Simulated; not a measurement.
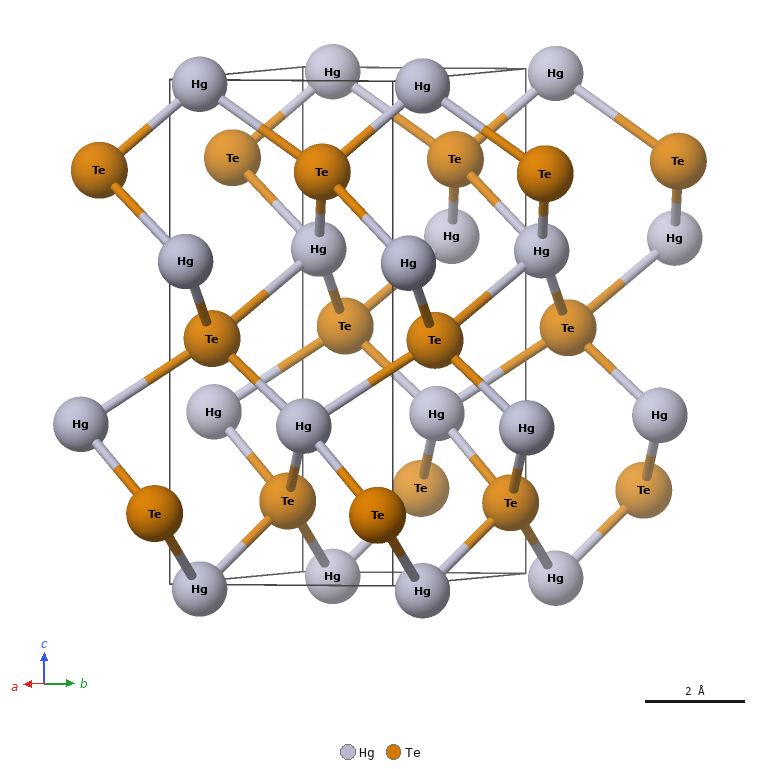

Fig. 1: The structure (ball-and-stick view of the cell of the calculation, repeated 2 × 2 × 1, seen at an oblique angle). An atom can appear more than once, as a periodic image.

# HgTe: band-structure calculation (part 1 of 2)

The run: band-structure calculation of HgTe (6 atoms in the cell). Method and program: DFT, PBE0, plane waves, PAW, no spin polarisation.

The structure derives from a Materials Project entry. The geometry comes from this level: r2scan-rvv10. Figures and captions count atoms from 1; the log counts them from 0 in places.

Log:
```
Warning: output.stress: scf.convergence.dr2_threshold = 1e-7 eV (the SCF's general default) is looser than the 6e-10 eV advised for a printed stress (1e-10 eV for each atom of the cell: 6). What an SCF threshold leaves in a stress goes as its square root, and in the free energy as the threshold itself, and one threshold admits the most on a small cell: of the crystals measured, under no hybrid functional and no lock of the moments, on runs that ended without the residual-converged pass, on stresses that held no estimate of that error, the worst erred by over 100 MPa in a component at 1e-7 eV an atom and by under 5 at 1e-10. Set scf.convergence.dr2_threshold to 6e-10 eV or tighter. The threshold is an SCF's pass mark: one that does not reach it within its budget of iterations ends unconverged, or closes short of it on a stop that the run arms, and scf.convergence.dr2_threshold's page says what that costs each kind of run
Warning: output.stress: scf.exx.energy_threshold = 1e-6 eV is looser than the 6e-8 eV advised for a stress under a hybrid functional (1e-8 eV for each atom of the cell: 6). Every SCF of the exchange loop can meet its threshold on dr2 while the loop round them stops early: no threshold on dr2 bounds what that leaves in the stress. Set scf.exx.energy_threshold to 6e-8 eV or tighter. The threshold is the loop's pass mark: a loop that does not reach it within its budget of cycles ends unconverged, and scf.exx.energy_threshold's page has the law
scf.n_extra_bands = 5 over 54 filled bands (N_el = 108.0): the run solves 59 bands
Engine: dft, aarch64-unknown-linux-gnu
Pseudopotentials: kind: paw
Pseudopotential: Hg, paw, valence charge 20, recommended cutoff 420 eV (normal), Hg.paw
Pseudopotential: Te, paw, valence charge 16, recommended cutoff 420 eV (normal), Te.paw
Functional definition: PBE0
  parameter a = 0.25
  parameter kappa = 0.804
  parameter beta = 0.06672455060314922
  exchange = (1 - a)*pbe_x(kappa = kappa, mu = beta*pi^2/3) + a*exact_x
  correlation = pbe_c(beta = beta)
davidson cushion auto → on  (no smearing: the cushion is to keep the highest requested band from converging to the state above it; pin scf.eigensolver.cushion to override)
Crystal: 6 atoms, lattice volume = 185.573 Å³
Basis set: ecut = 420 eV, 3653 PW (Γ), exchange–correlation on 64×64×144 points (8 copies of the dense FFT grid, shifted against one another)
Bands: 59, of which v1, the nominal top of the filled ones, is band 54 counted from 1 (53 counted from 0)
Symmetry: 6 space group operations
Space group: P3121 (ITA 152), of the structure as read, at distance tolerance 5.7e-5 Å
k-points: 14 of 72 (time reversal used)
Non-local potential: Hg, projectors of the file, l = 0: 3, l = 1: 2, l = 2: 2, l = 3: 1
Non-local potential: Te, projectors of the file, l = 0: 2, l = 1: 2, l = 2: 2, l = 3: 2
PAW form: soft (Blöchl's): semilocal exchange-correlation on the pseudo side does not see the compensation charge
PAW frozen core: Hg, regenerated for the run's functional, and the local potential with it (the file was generated under x = pbe(κ = 0.804, μ = 0.2195149727645171), c = pbe(β = 0.06672455060314922))
PAW frozen core: Te, regenerated for the run's functional, and the local potential with it (the file was generated under x = pbe(κ = 0.804, μ = 0.2195149727645171), c = pbe(β = 0.06672455060314922))
PAW one-centre angular grid: Hg, 590 points (default); XC on 64 Gauss nodes
PAW one-centre angular grid: Te, 590 points (default); XC on 64 Gauss nodes
Initial density: superposition of atomic densities (neutral atoms: chi_scale 0, normalization atom), corrected by the library's trained network
Initial wavefunctions: pseudopotential atomic-orbital guess
Functional: x = pbe(κ = 0.804, μ = 0.2195149727645171), c = pbe(β = 0.06672455060314922), warm-up for x = 0.75 pbe(κ = 0.804, μ = 0.2195149727645171) + 0.25 exact, c = pbe(β = 0.06672455060314922)
SCF iter   1: F=—  HF=-62380.811526 eV  |F-HF|=—  |Δ(HF+E_count)|=         —  Δρ=2.24e-3  dr2=7.20e-3  ethr=1.77e-3  ⟨swp⟩=8.3  Hψ=3386  notcnv=0
preconditioner: auto → none  [insulator: Δε(μ)=0.551 eV  Ē_g=8.358 eV  n_scr=50 (ndim 8)  ℏωp=20.0 eV  f_vac=0.054]
SCF iter   2: F=—  HF=-62380.811565 eV  |F-HF|=—  |Δ(HF+E_count)|=   3.95e-5  Δρ=7.40e-4  dr2=1.19e-3  ethr=6.67e-6  ⟨swp⟩=5.1  Hψ=2604  notcnv=0
SCF iter   3: F=—  HF=-62380.811483 eV  |F-HF|=—  |Δ(HF+E_count)|=   8.27e-5  Δρ=3.85e-4  dr2=1.27e-4  ethr=1.10e-6  ⟨swp⟩=3.0  Hψ=2223  notcnv=0
iter 4 solved again at ethr=1.07e-8 eV; its pass at ethr=1.18e-7 eV (dr2=1.16e-5 eV) is discarded
SCF iter   4: F=-62380.811651 eV  HF=-62380.811645 eV  |F-HF|=6.65e-6  |Δ(HF+E_count)|=   1.62e-4  Δρ=9.83e-5  dr2=1.21e-5  ethr=1.07e-8  ⟨swp⟩=3.0  Hψ=4102  notcnv=0
SCF 1 stopped early in 4 iterations: F = -62380.811651 eV  dr2 = 1.21e-5
  greatest PAW one-centre occupation: 1.000 electrons in one spin orbital (limit 2), on the Hg atom at site 2 (counted from 0), in its partial waves of l = 0
Initial density: handed on by an earlier stage of this run
Initial wavefunctions: those handed on with the density
Functional: x = 0.75 pbe(κ = 0.804, μ = 0.2195149727645171) + 0.25 exact, c = pbe(β = 0.06672455060314922)
Frozen-core exchange: fock
SCF iter   1: F=—  HF=-62392.906823 eV  |F-HF|=—  |Δ(HF+E_count)|=         —  Δρ=6.80e-3  dr2=5.19e-2  ethr=1.12e-7  ⟨swp⟩=8.0  Hψ=4428  notcnv=0
preconditioner: auto → none  [insulator: Δε(μ)=1.495 eV  Ē_g=10.623 eV  n_scr=50 (ndim 8)  ℏωp=20.0 eV  f_vac=0.053]
SCF iter   2: F=—  HF=-62392.891029 eV  |F-HF|=—  |Δ(HF+E_count)|=   1.58e-2  Δρ=2.90e-3  dr2=1.35e-2  ethr=1.12e-7  ⟨swp⟩=4.1  Hψ=3470  notcnv=0
SCF iter   3: F=—  HF=-62392.939133 eV  |F-HF|=—  |Δ(HF+E_count)|=   4.81e-2  Δρ=2.18e-3  dr2=4.63e-3  ethr=1.12e-7  ⟨swp⟩=5.0  Hψ=3429  notcnv=0
SCF iter   4: F=—  HF=-62392.938073 eV  |F-HF|=—  |Δ(HF+E_count)|=   1.06e-3  Δρ=6.25e-4  dr2=6.67e-4  ethr=1.12e-7  ⟨swp⟩=4.0  Hψ=2719  notcnv=0
SCF iter   5: F=—  HF=-62392.940053 eV  |F-HF|=—  |Δ(HF+E_count)|=   1.98e-3  Δρ=3.03e-4  dr2=1.56e-4  ethr=1.12e-7  ⟨swp⟩=4.1  Hψ=2670  notcnv=0
SCF iter   6: F=-62392.940014 eV  HF=-62392.940015 eV  |F-HF|=2.64e-7  |Δ(HF+E_count)|=   3.85e-5  Δρ=4.46e-5  dr2=2.11e-5  ethr=1.12e-7  ⟨swp⟩=3.0  Hψ=2160  notcnv=0
SCF 2 stopped early in 6 iterations: F = -62392.940014 eV  dr2 = 2.11e-5
  Residual-converged pass: ⟨swp⟩=4.1  Hψ=2733  notcnv=0  max |occ|·‖R‖ = 6.0e-6 eV (tolerance 6.7e-6 eV)  dr2=2.11e-5  dr2_onsite=1.74e-7  max |Δocc| = 0.0e0
  greatest PAW one-centre occupation: 1.001 electrons in one spin orbital (limit 2), on the Hg atom at site 2 (counted from 0), in its partial waves of l = 0
hybrid outer 1: dexx = +6.155e-2 eV, tail = 3.39e-4 eV
Frozen-core exchange: fock
SCF iter   1: F=—  HF=-62392.940544 eV  |F-HF|=—  |Δ(HF+E_count)|=         —  Δρ=8.83e-5  dr2=1.57e-5  ethr=1.57e-6  ⟨swp⟩=3.1  Hψ=1885  notcnv=0
preconditioner: auto → none  [insulator: Δε(μ)=1.583 eV  Ē_g=10.598 eV  n_scr=50 (ndim 8)  ℏωp=20.0 eV  f_vac=0.054]
SCF iter   2: F=—  HF=-62392.940539 eV  |F-HF|=—  |Δ(HF+E_count)|=   4.30e-6  Δρ=2.04e-5  dr2=1.80e-6  ethr=1.28e-8  ⟨swp⟩=3.8  Hψ=2438  notcnv=0
SCF iter   3: F=—  HF=-62392.940546 eV  |F-HF|=—  |Δ(HF+E_count)|=   6.33e-6  Δρ=1.47e-5  dr2=6.58e-7  ethr=4.56e-10  ⟨swp⟩=4.5  Hψ=2470  notcnv=0  defer=3
SCF iter   4: F=—  HF=-62392.940545 eV  |F-HF|=—  |Δ(HF+E_count)|=   2.12e-7  Δρ=1.62e-6  dr2=6.40e-8  ethr=4.56e-10  ⟨swp⟩=3.0  Hψ=2055  notcnv=0
SCF iter   5: F=—  HF=-62392.940546 eV  |F-HF|=—  |Δ(HF+E_count)|=   3.13e-7  Δρ=2.89e-6  dr2=2.91e-8  ethr=5.13e-12 (applied; sched 2.05e-12)  ⟨swp⟩=5.4  Hψ=2891  notcnv=0  defer=3
SCF iter   6: F=—  HF=-62392.940546 eV  |F-HF|=—  |Δ(HF+E_count)|=   9.74e-9  Δρ=2.57e-7  dr2=3.66e-9  ethr=4.27e-12 (applied; sched 2.05e-12)  ⟨swp⟩=4.0  Hψ=2416  notcnv=0
SCF iter   7: F=-62392.940546 eV  HF=-62392.940546 eV  |F-HF|=9.60e-10  |Δ(HF+E_count)|=   1.87e-8  Δρ=6.72e-7  dr2=1.72e-9  ethr=3.98e-12 (applied; sched 1.00e-12)  ⟨swp⟩=5.7  Hψ=2200  notcnv=0
SCF 3 converged in 7 iterations: F = -62392.940546 eV  dr2 = 1.72e-9
  Residual-converged pass: ⟨swp⟩=3.0  Hψ=1956  notcnv=0  max |occ|·‖R‖ = 7.1e-7 eV (tolerance 7.7e-7 eV)  dr2=1.72e-9  dr2_onsite=3.61e-11  max |Δocc| = 0.0e0
hybrid outer 2: dexx = +9.738e-6 eV, tail = 1.31e-7 eV, Δε = 2.37e-3 eV (about 6.73e-5 eV left of the loop's levels), ΔF = 1.78e-3 eV/Å (tail 6.73e-4)
Frozen-core exchange: fock
SCF iter   1: F=—  HF=-62392.940547 eV  |F-HF|=—  |Δ(HF+E_count)|=         —  Δρ=3.41e-6  dr2=1.06e-8  ethr=6.07e-10  ⟨swp⟩=3.8  Hψ=2019  notcnv=0
preconditioner: auto → none  [insulator: Δε(μ)=1.584 eV  Ē_g=10.598 eV  n_scr=50 (ndim 8)  ℏωp=20.0 eV  f_vac=0.054]
SCF iter   2: F=-62392.940547 eV  HF=-62392.940547 eV  |F-HF|=4.37e-11  |Δ(HF+E_count)|=   3.10e-9  Δρ=4.44e-7  dr2=7.44e-10  ethr=8.96e-12  ⟨swp⟩=3.6  Hψ=2274  notcnv=0
SCF 4 converged in 2 iterations: F = -62392.940547 eV  dr2 = 7.44e-10
  Residual-converged pass: ⟨swp⟩=3.0  Hψ=2018  notcnv=0  max |occ|·‖R‖ = 7.3e-7 eV (tolerance 8.8e-7 eV)  dr2=7.45e-10  dr2_onsite=2.47e-11  max |Δocc| = 0.0e0
```

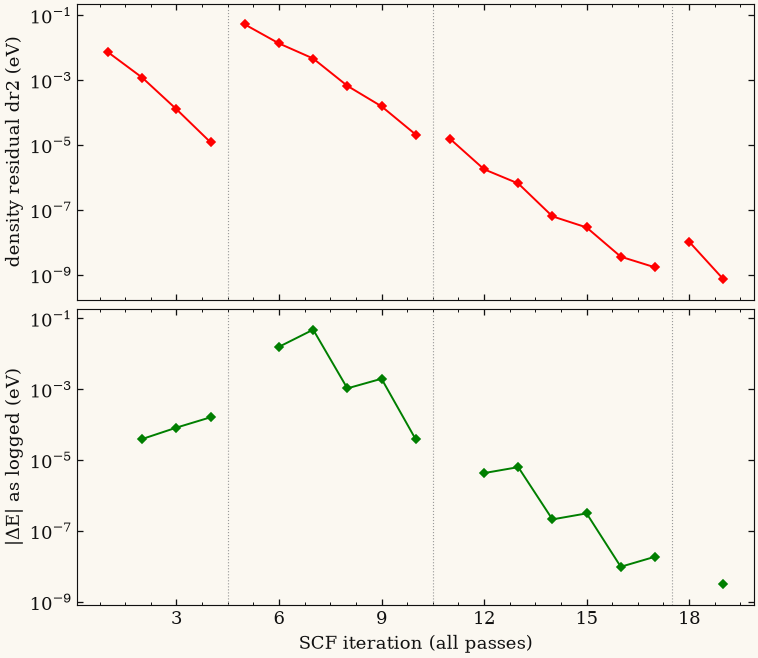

Fig. 2: Convergence of the self-consistent field: density residual dr2 and size of the energy change against the SCF iteration. The run starts with a semilocal functional; after that each stretch between dotted lines is one SCF of the hybrid functional between two exact rebuilds of the exchange operator by the outer loop. Early passes are stopped at a loose threshold. The passes take 4, 6, 7 and 2 iterations.

```
hybrid outer 3: dexx = +3.132e-9 eV, tail = 1.62e-9 eV, Δε = 2.39e-4 eV (about 3.48e-5 eV left of the loop's levels), ΔF = 8.22e-5 eV/Å (tail 5.39e-5)
NSCF: frozen V_eff on 7 k-points
hybrid SCF converged: 3 outer / 15 inner (+4 warm-up), last move |dexx| = 3.13e-9 eV, tail = 1.62e-9 eV
Stability not checked: this state was not tested for a lower state beside it, because the functional holds exact exchange (a hybrid, or Hartree-Fock), whose exchange loop this test does not read (fock_operator; see scf.lower_state_search)
Free energy (F): -62392.940547 eV
Frozen-core exchange: fock
Harris-Foulkes:  -62392.940547 eV  (|F-HF|=4.37e-11)
Internal energy: -62392.940547 eV  (E = F + TS)
E sigma→0 (E₀):  -62392.940547 eV
Fermi energy:    9.199140 eV
--- Per-component energies (eV) ---
  E_band       = -2472.141339
  E_kinetic    = 2350.349985
  E_local      = -12985.995363  (includes V_loc(G=0)·N_el)
  E_nonlocal   = -709.043685
  E_hartree    = 6372.140654
  E_xc         = -795.856567
  E_vxc        = -846.131299  (∫ρ·V_xc dr)
  E_exx        = -413.202185  (= α·E_x^exact, valence–valence)
  E_paw        = -43657.289781  (= ΣΔE_a)
  E_vpaw       = -2199.200662  (= ΣTr[D̂ρ^β])
  E_aug_tail   = 0.002297  (compensation charges beyond the density's cutoff)
  E_ewald      = -12547.998490
  E_core_change = -6.047412  (= ΣΔE_core)
  E_smearing   = -0.000000  (= −TS)
  E_closure    = -0.000000  (closes the sum)
  Σ components = -62392.940547   (vs F -62392.940547, Δ=0.00e0)
--- Forces (eV/Å), atoms counted from 1 ---
  atom   1  Hg     0.01485227     0.02572488     0.00000000
  atom   2  Hg     0.01485227    -0.02572488     0.00000000
  atom   3  Hg    -0.02970454     0.00000000     0.00000000
  atom   4  Te     0.07557452     0.13089892    -0.00000000
  atom   5  Te     0.07557452    -0.13089892     0.00000000
  atom   6  Te    -0.15114905     0.00000000    -0.00000000
  max |Σ_I F_I| component: 4.11e-17 eV/Å
--- Stress (GPa, compression-positive) ---
        0.869515       0.000000       0.000000
        0.000000       0.869515      -0.000000
        0.000000      -0.000000       0.628306
  P = ⅓ Tr σ = 0.7891 GPa (7.891 kbar)
--- Band table (eV; the first three rows and the last of 14) ---
  k-point 0: bands = ["-110.5816", "-110.5816", "-110.5816", "-57.8478", "-57.8478", "-57.8477", "-57.7460", "-57.7460", "-57.7459", "-57.7397", "-57.7396", "-57.7396", "-29.9697", "-29.9697", "-29.9688", "-29.9627", "-29.9627", "-29.9627", "-29.8796", "-29.8795", "-29.8795", "-29.8353", "-29.8350", "-29.8350", "-29.8268", "-29.8268", "-29.8265", "-4.1175", "-3.1056", "-3.1056", "0.6306", "0.6306", "0.8402", "0.8561", "0.8561", "0.9670", "1.0882", "1.0882", "1.0931", "1.2230", "1.2230", "1.2592", "1.3021", "1.3021", "1.3251", "4.1024", "4.1024", "7.3831", "7.7519", "7.8798", "7.8798", "8.9246", "8.9639", "8.9639", "10.7828", "12.6975", "12.6975", "13.8650", "13.8650"]
  k-point 1: bands = ["-110.5816", "-110.5816", "-110.5816", "-57.8478", "-57.8477", "-57.8477", "-57.7460", "-57.7459", "-57.7459", "-57.7397", "-57.7397", "-57.7395", "-29.9699", "-29.9691", "-29.9691", "-29.9628", "-29.9627", "-29.9627", "-29.8796", "-29.8796", "-29.8795", "-29.8352", "-29.8352", "-29.8349", "-29.8269", "-29.8266", "-29.8266", "-3.8330", "-3.8330", "-2.5812", "0.3252", "0.7649", "0.7649", "0.8614", "1.0012", "1.0012", "1.0302", "1.0878", "1.0878", "1.2211", "1.2211", "1.2661", "1.2765", "1.3340", "1.3340", "3.4012", "5.9235", "5.9235", "7.8064", "7.8115", "7.8115", "8.8910", "8.8910", "9.1991", "11.9245", "11.9245", "12.5170", "13.4372", "14.6413"]
```

Time and hardware: the PBE0 single point behind this (6 atoms in its input) took 4 min of wall time on 4 threads of Arm Neoverse V1, with a peak memory of 3.9 GiB. Command: `dft run input.yaml --threads 4 --pin off --max-ram 5529MiB --backend cpu --events-out ev --progress --plain --runs-dir out`. The host was shared with other jobs. The program was a development build.
